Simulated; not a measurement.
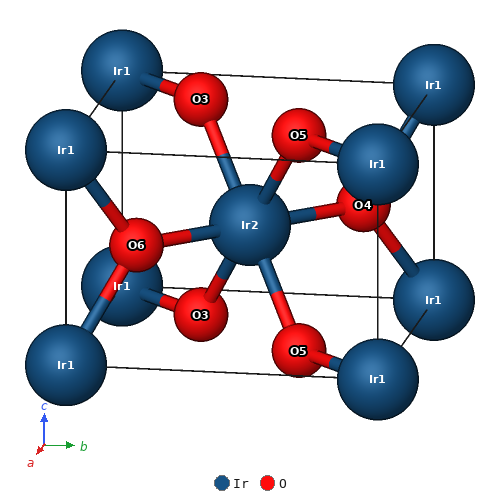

The system is IrO2 (P4_2/mnm, No. 136; 6 atoms in the cell); the picture shows the reference structure. The energy is mapped over a free internal coordinate and the cell. First axis: shift of O3 along [1 1 0] of the conventional cell, Cartesian (0.71 0.71 0), its symmetry partners moved as symmetry demands (measured in the relaxed cell). Second axis: c/a of the conventional cell at fixed volume. Nothing is relaxed (all other coordinates fixed). The grid has 11 × 11 points. Points are written as (first, second). Energies are in meV/atom, from the lowest grid point. The runs have no spin polarisation; a magnetic state may lie lower. Theory: DFT PBE, scalar-relativistic, plane waves, PAW. Settings: cutoff 520 eV, k-mesh 10×10×12 in the order of the run's cell vectors, gaussian smearing 0.15 eV, no spin polarisation.

Its coordinates:

```xyz
6
Lattice="4.5290 0.0000 0.0000 0.0000 4.5290 0.0000 0.0000 0.0000 3.1800" Properties=species:S:1:pos:R:3 pbc="T T T"
Ir    0.0000    0.0000    0.0000
Ir    2.2645    2.2645    1.5900
O     1.3968    1.3968    0.0000
O     0.8677    3.6613    1.5900
O     3.1322    3.1322    0.0000
O     3.6613    0.8677    1.5900
```

Range: shift of O3 along [1 1 0] of the conventional cell, Cartesian (0.71 0.71 0), its symmetry partners moved as symmetry demands (measured in the relaxed cell) from −0.237 to 0.237 Å; c/a of the conventional cell at fixed volume from 0.611 to 0.793.

Q: What will the energy surface look like?

A: The lowest grid point is at (0.000 Å, 0.702). No other kind of well shows on this grid. The highest grid point, (0.237 Å, 0.611), lies 1067 meV/atom above the lowest. Round the minimum the valley is somewhat tilted: raising the first coordinate shifts the best value of the second coordinate upwards (coupling k₁₂/√(k₁₁k₂₂) about −0.5).

```tsv
second ↓, first →	−0.237	−0.190	−0.142	−0.095	−0.047	0.000	0.047	0.095	0.142	0.190	0.237
0.793	1049	754	520	343	219	148	127	154	229	353	529
0.775	962	676	449	277	161	97	83	116	196	324	504
0.757	877	600	380	217	110	56	50	89	174	307	492
0.739	794	527	316	165	70	25	28	74	166	305	497
0.720	715	459	261	123	40	7	18	73	172	319	519
0.702	642	398	215	93	23	0	22	86	194	350	559
0.684	575	347	182	74	17	7	39	114	233	399	619
0.666	516	307	159	67	25	27	72	159	289	468	700
0.647	469	279	150	73	45	61	119	219	363	555	802
0.629	433	264	153	93	79	110	182	297	455	662	926
0.611	411	262	168	125	127	172	260	390	565	788	1067
```

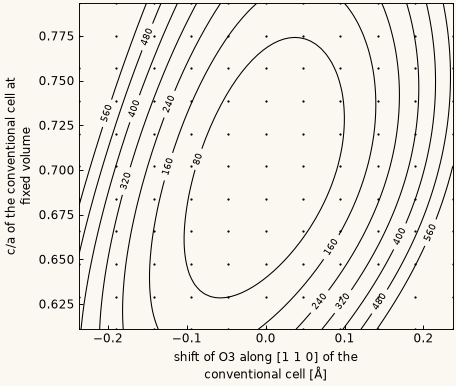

Drawn: contour lines labelled in meV/atom (none above 560), dots at the grid points. Between grid points the surface is interpolated.

Each point was launched as `dft run input.yaml --threads 4 --pin off --max-ram 8192MiB --backend cpu --events-out ev --progress --plain --runs-dir out`. Time for the 121 points that were run: 12 min on 4 threads of Arm Neoverse V2, on a shared host.

PAW datasets: the set soft_1.
